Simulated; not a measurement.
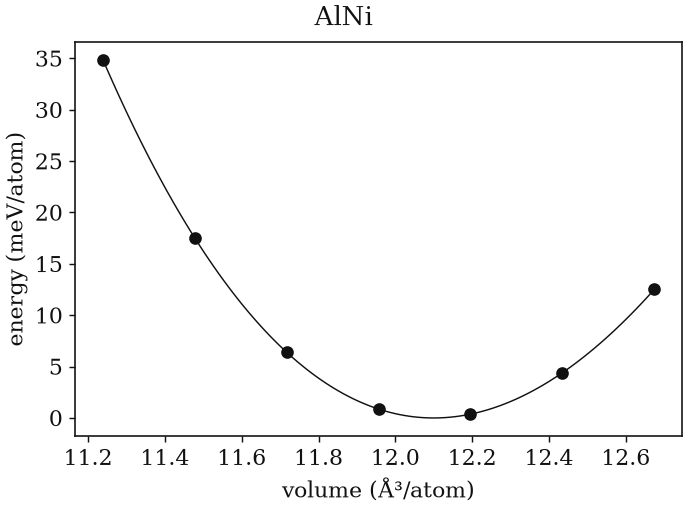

The picture above shows the energy against volume for AlNi, space group Pm-3m (No. 221).

The given structure:
```yaml
crystal:
  lattice:
    - [2.88100, 0.00000, 0.00000]
    - [0.00000, 2.88100, 0.00000]
    - [0.00000, 0.00000, 2.88100]
  atoms:
    - { symbol: Ni, position: [0.50000, 0.50000, 0.50000] }
    - { symbol: Al, position: [0.00000, 0.00000, 0.00000] }
```

Method: plane-wave DFT, collinear spins; energies at scaled volumes of the given cell, shape and fractions fixed, counted from the fit's minimum, third-order Birch-Murnaghan fit. Level: PBE, collinear spin.

- k mesh: 9×9×9
- occupations: Fermi–Dirac
- smearing width: 0.05 eV
- potentials: built-in PAW
- wave cutoff: 420 eV
- density cutoff: 1680 eV

This calculation gives: equilibrium volume 12.10 Å³/atom and bulk modulus 160 GPa.

Now the level changes from PBE to LDA. How do these quantities change?

The equilibrium volume falls from 12.10 to 11.36 Å³/atom (−6.1 %) and the bulk modulus rises from 160 to 187 GPa (+17 %). As usual, the local density approximation binds more tightly than this gradient-corrected functional.

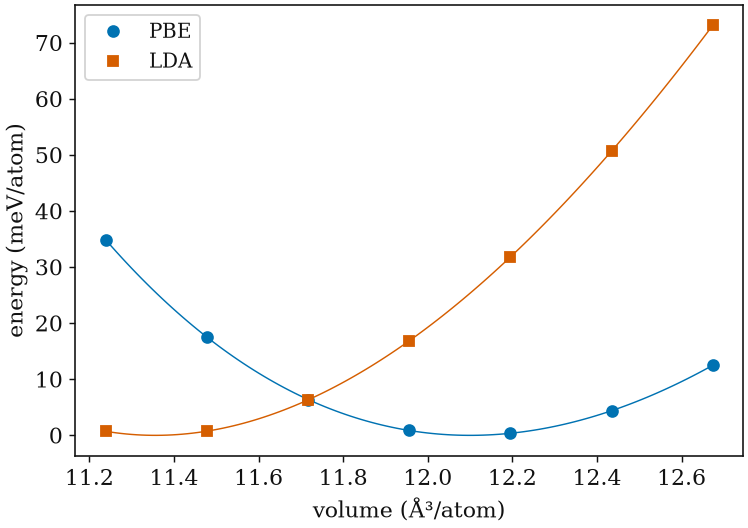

The two results together.

V0 and the bulk modulus come from third-order Birch–Murnaghan fits.

Wall time of the runs with 2 atoms in the input: LDA single point (7 runs), 0.79 to 1.3 s each; PBE single point (7 runs), 1.1 to 1.5 s each; LDA equation of state, 7 s; PBE equation of state, 8.6 s. They ran on 2 threads of Intel Xeon Platinum 8559C (Emerald Rapids). Each time covers all that its run computed. The hosts were shared, and the program was a development build.
